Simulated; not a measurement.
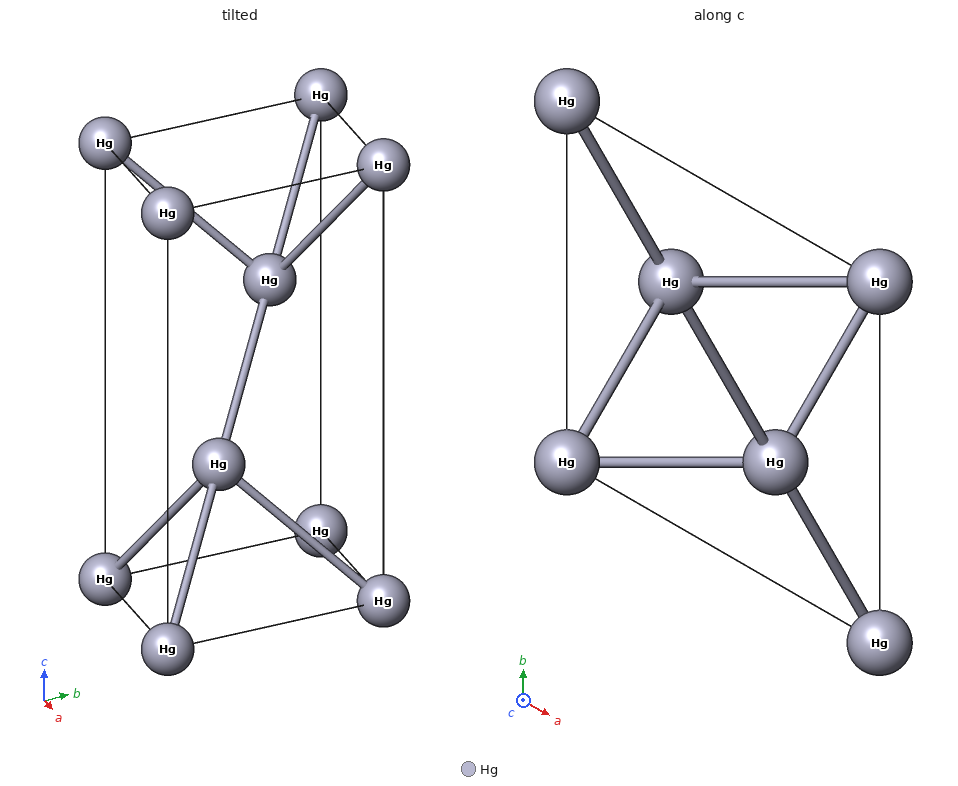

We look at a ball-and-stick model of the crystal slightly off an axis and along the c axis. The conventional unit cell is drawn as a box.

- The element is mercury.
- The atoms follow space group R-3m (No. 166); the Bravais lattice is rhombohedral (trigonal R).
- The cell holds three atoms.
- Hg bonds to six Hg in a distorted octahedral arrangement.
- The bonds build a three-dimensional framework.

Starting structure: a structure as deposited in the Crystallography Open Database. The structure drawn was relaxed with DFT PBE, scalar-relativistic, plane waves, PAW.

Time and hardware: a run of the PBE cell relaxation behind this took 1.8 min on one thread of Arm Neoverse V1, with a peak memory of 0.41 GiB. The host was shared, so the time is rough. The program was a development build.
